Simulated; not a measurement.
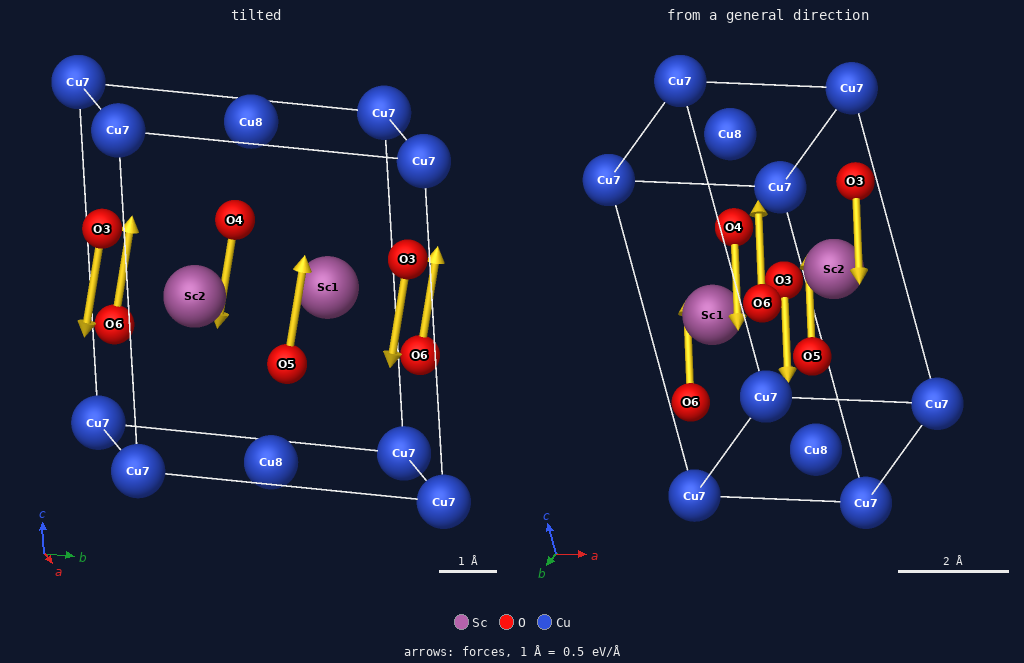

An orthographic spheres-only view of the structure, slightly off an axis and from a general direction. The wireframe shows the cell (the run's own, in a reduced setting). The arrows are the computed forces on the atoms.

System: ScCuO2. Run with DFT, PAW plane waves, r2SCAN and these settings: an energy cutoff of 500 eV, k-points about 0.33 Å⁻¹ apart, Fermi-Dirac smearing of 0.1 eV, no spin polarisation.

> Would an optimiser stop at this geometry?

No. The atoms still feel forces of up to about 0.83 eV/Å, far above a usual threshold of 0.01 to 0.03 eV/Å.

> Which atom is furthest from force balance?

All O atoms, about 0.83 eV/Å.

Note that this is a structure as deposited in the Crystallography Open Database, and that it hasn't been relaxed. An electronic-structure calculation with the program was run on it.

Time and hardware: the run behind this (8 atoms in its input) took 2 min of wall time on one thread (processor not recorded). The program was a development build.
